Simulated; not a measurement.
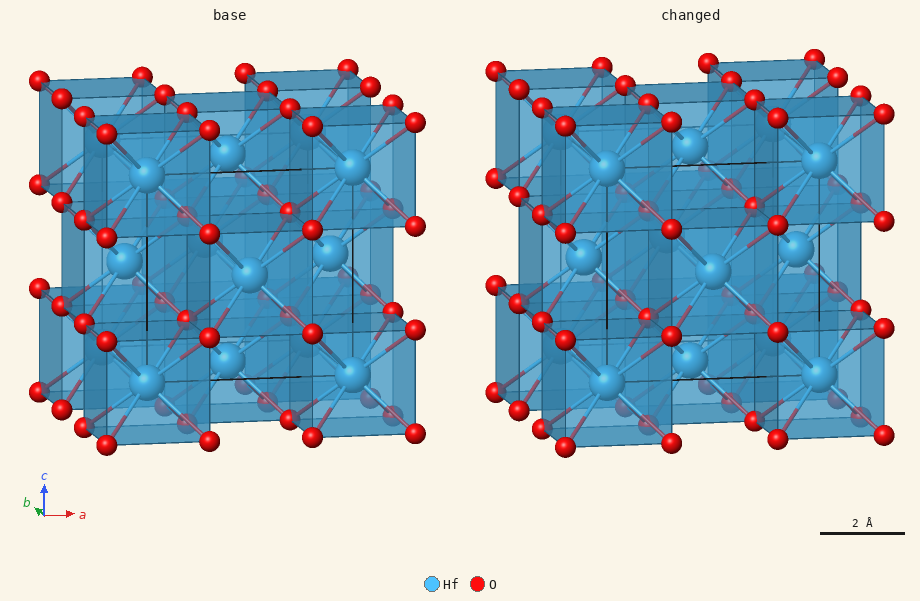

Left: crystalline HfO$_{2}$ (set up in Fm-3m). Right: the same structure after one change, at the same scale. A polyhedral model of the conventional cell (4 times the calculation's cell), seen slightly off an axis. Lengths and directions refer to the drawn axes.

All numbers below come from DFT PBEsol, scalar-relativistic, plane waves, PAW. Set-up: plane-wave cutoff 420 eV; k-point mesh 8 × 8 × 8; occupations gaussian; smearing width 0.02 eV; no spin polarisation.

### What distinguishes the right structure from the left one?

All lengths are scaled by +3.2 % (volume +10.0 %), the atoms keeping their fractional coordinates. No relaxation follows.

### How do the computed properties respond?

The energy rises by 74.7 meV per atom. The pressure goes from 0.0 to −20.6 GPa. All forces vanish by symmetry. Some distances before and after: Hf–O 2.184 → 2.255 Å. The space group stays Fm-3m (No. 225).

Run times: of two timed runs behind this (PBEsol single point; inputs of 3 atoms), the shorter took 1.7 s of wall time and the longer 19 s, on one thread of Arm Neoverse V1. The hosts were shared with other jobs. The program was a development build.
